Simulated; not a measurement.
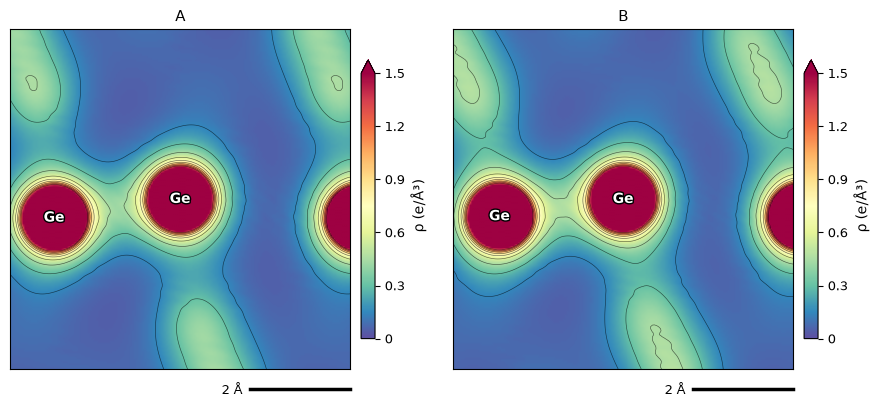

Ge. The valence electron density of two cells that differ in size and shape, on the (101̄) plane of each (indices in the axes of the calculation cell), at one length scale and on one colour scale; one has 20.9 and the other 22.8 Å³ an atom.

Method: DFT LDA, scalar-relativistic, plane waves, PAW.

The density is the valence pseudo-density of a PAW calculation; it isn't the true density close to the nuclei.

The larger cell:

```
CELL_PARAMETERS angstrom
4.92890 2.84570 2.16840
-4.92890 2.84570 2.16840
0.00000 -5.69140 2.16840
ATOMIC_POSITIONS crystal
Ge 0.71604 0.71604 0.71604
Ge 0.28396 0.28396 0.28396
Ge 0.02894 0.72536 0.53229
Ge 0.53229 0.02894 0.72536
Ge 0.72536 0.53229 0.02894
Ge 0.97106 0.27464 0.46771
Ge 0.46771 0.97106 0.27464
Ge 0.27464 0.46771 0.97106
```

The smaller cell: a = 6.027 Å, b = 6.027 Å, c = 6.027 Å, α = 109.74°, β = 109.74°, γ = 109.74°.

Which is the denser cell? Describe the effect of the change.

Answer. Panel B is the smaller cell, by 9 % in volume. From the larger cell to the smaller, one Ge–Ge contact goes from 2.54 to 2.49 Å, and the density at its midpoint from 0.42 to 0.46 e/Å³; the pressure goes from −7 to −3.0 GPa.

PAW datasets: the set soft_1.

Of two timed runs behind this (LDA single point; inputs of 8 atoms), the shorter took 9 s of wall time and the longer 9.2 s, on 4 threads of AMD EPYC 9R45 (Zen 5). Launch command: `dft run input.yaml --threads 4 --pin off --max-ram 8192MiB --backend cpu --events-out ev --progress --plain --runs-dir out`. The hosts were shared with other jobs. The program was a development build.
